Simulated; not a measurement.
System: AgCl, space group Cmcm (No. 63).

The given structure:
```cif
data_structure
_symmetry_space_group_name_H-M 'P 1'
_symmetry_Int_Tables_number 1
_cell_length_a 5.8631
_cell_length_b 5.8631
_cell_length_c 3.9240
_cell_angle_alpha 90.000
_cell_angle_beta 90.000
_cell_angle_gamma 142.783
_cell_volume 81.59
loop_
_atom_site_label
_atom_site_type_symbol
_atom_site_fract_x
_atom_site_fract_y
_atom_site_fract_z
_atom_site_occupancy
Ag1 Ag 0.39660 0.60340 0.75000 1
Ag2 Ag 0.60340 0.39660 0.25000 1
Cl1 Cl 0.86540 0.13460 0.25000 1
Cl2 Cl 0.13460 0.86540 0.75000 1
```

Input of one of the runs behind the figure:
```
crystal:
  lattice:
    - [1.8771253955, -5.5750558207, 0.0]
    - [1.8771253955, 5.5750558207, 0.0]
    - [0.0, 0.0, 3.9370741147]
  atoms:
    - { symbol: Ag, position: [0.3965554, 0.6034446, 0.75] }
    - { symbol: Ag, position: [0.6034446, 0.3965554, 0.25] }
    - { symbol: Cl, position: [0.86544873, 0.13455127, 0.25] }
    - { symbol: Cl, position: [0.13455127, 0.86544873, 0.75] }
kpoints:
  mp_grid: { grid: [9, 9, 8] }
  band_path:
    path:
      - [0.0, 0.0, 0.0]
      - [-0.5, 0.5, 0.0]
      - [-0.2783418463, 0.7216581537, 0.0]
      - [0.2783418463, 0.2783418463, 0.0]
      - [0.0, 0.0, 0.0]
      - [0.0, 0.0, 0.5]
      - [0.2783418463, 0.2783418463, 0.5]
      - [-0.2783418463, 0.7216581537, 0.5]
      - [-0.5, 0.5, 0.5]
    npoints: 5
scf:
  occupations: { method: fermi_dirac, width: 0.03 }
hamiltonian:
  xc: pbesol
  pseudopotentials: { kind: all_electron, lapw: { basis_error: 0.001 } }
output:
  forces: true
  stress: true
  eigenvalues: true
```

Command:
```bash
dft run input.yaml --threads 1 --pin off --max-ram 6144MiB --backend cpu --events-out ev --progress --plain --runs-dir out
```

Calculation: periodic Kohn-Sham DFT of a crystal at fixed atoms, scaled to the stated factor times the given cell; pressure positive in compression, energy less spherical unpolarised free atoms. Level: PBEsol.

method all-electron LAPW; relativity scalar; k mesh 9×9×8; occupations Fermi–Dirac; smearing width 0.03 eV; basis error target 1 (meV/atom); nucleus Gaussian.

V(given) is 20.40 Å³/atom.

Predict the energy less free atoms and pressure against V/V(given). The V/V(given) takes the values 0.94, 0.98, 1.01, 1.04.

The energy less free atoms rises from −2.9947 eV/atom at V/V(given) 0.94 to −2.9660 eV/atom at 1.04. The pressure falls from 0.577 GPa at V/V(given) 0.94 to −4.519 GPa at 1.04, and changes sign near 0.95.

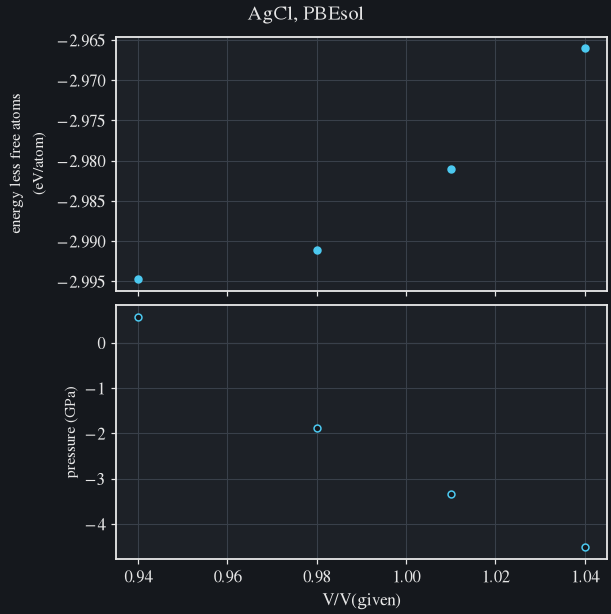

Caveats: small gap, it may come from the mesh; the atomic fractions, and in a volume scan the shape, are frozen while scaling, which makes layered, chain and framework solids too stiff.

Time and hardware: 4 timed runs behind this (inputs of 4 atoms) took 1.7 to 1.9 min of wall time each, on one thread of Arm Neoverse V1. The hosts were shared with other jobs. The program was a development build.
